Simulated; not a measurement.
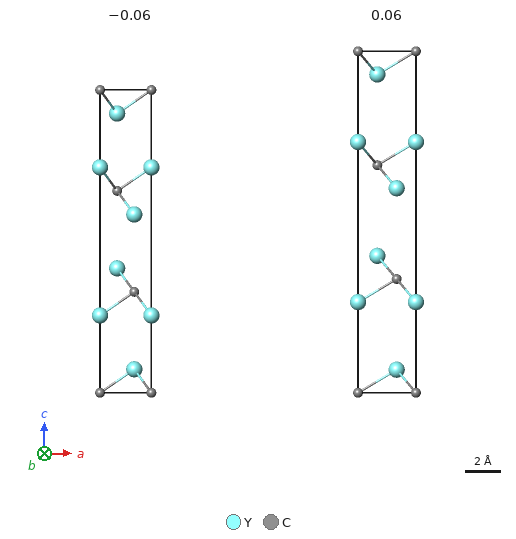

Crystalline Y$_{2}$C (set up in R-3m), under equal strain along all axes (cell held, atoms relaxed), with energies (extrapolated to zero smearing) counted from the relaxed crystal, which is the row at zero. The picture shows the first and the last member. Style: ball-and-stick. Shown: the cell of the calculation, along the b axis.

Computed with an electronic-structure code: DFT PBE, scalar-relativistic, plane waves, PAW. Settings: plane-wave cutoff 420 eV; k-point mesh 12 × 12 × 2; occupations gaussian; smearing width 0.1 eV; no spin polarisation; atoms relaxed in a fixed cell; force threshold 0.008 eV/Å.

| strain | energy (meV/atom) | a (Å) | c (Å) |
| --- | --- | --- | --- |
| −0.06 | 169.47 | 3.391 | 17.313 |
| −0.04 | ? | ? | ? |
| −0.02 | 17.22 | 3.535 | 18.049 |
| 0.0 | 0.00 | 3.607 | 18.418 |
| 0.02 | 15.28 | 3.679 | 18.786 |
| 0.04 | 58.06 | 3.751 | 19.154 |
| 0.06 | 123.56 | 3.823 | 19.523 |

Estimate the missing row from the others, and compare with the calculation.

A parabola through three neighbouring rows (−0.06, −0.02, 0.0) gives, with Lagrange weights, (0.3333)(169.47) + (1.0000)(17.22) + (−0.3333)(0.00) = 73.70 meV/atom. The calculation gives 72.05 meV/atom (a = 3.463 Å, c = 17.681 Å). The estimate is 1.65 meV/atom too high. From the first member to the last: Y–Y 3.391 → 3.823 Å, C–Y 2.376 → 2.573 Å, Y–Y 3.329 → 3.444 Å.

The whole series:

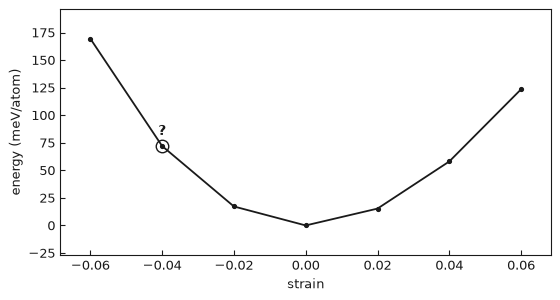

Wall time of the runs with 9 atoms in the input, where recorded: PBE single point, 27 s; PBE relaxation (6 runs), 45 to 87 s each. They ran on one thread (processor not recorded). Each time covers all that its run computed. The program was a development build.
